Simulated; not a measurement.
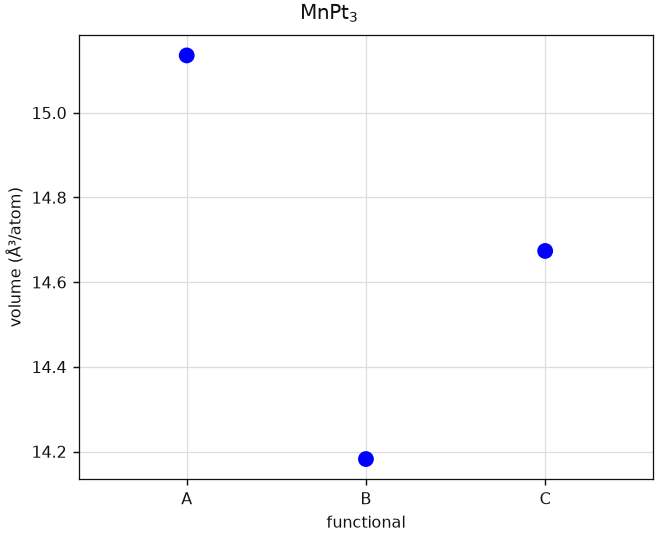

Plotted: volume by functional for MnPt₃, space group Pm-3m (No. 221). The labels are replaced by letters. In alphabetical order the cases are: LDA; PBE; PBE+D3(BJ).

Structure:
```
CELL_PARAMETERS angstrom
3.89700 0.00000 0.00000
0.00000 3.89700 0.00000
0.00000 0.00000 3.89700
ATOMIC_POSITIONS crystal
Mn 0.00000 0.00000 0.00000
Pt 0.00000 0.50000 0.50000
Pt 0.50000 0.00000 0.50000
Pt 0.50000 0.50000 0.00000
```

Method: volume and cell lengths of one structure relaxed by several density functionals; plane waves with PAW datasets, Γ-centred k mesh. All runs: collinear spin. The state reached is ferromagnetic.

- occupations: Gaussian
- smearing width: 0.1 eV

The space group named is that of the starting cell.

Question: Which letter stands for which functional?

Answer: A: PBE (15.1 Å³/atom); B: LDA (14.2 Å³/atom); C: PBE+D3(BJ) (14.7 Å³/atom).

Wall times with 4 atoms in the input, where recorded: PBE+D3(BJ) cell relaxation, 2.8 min; PBE cell relaxation, 3 min; LDA cell relaxation, 3.9 min. They ran on one thread of Arm Neoverse V1. This isn't a like-for-like benchmark. The hosts were shared, and the program was a development build.
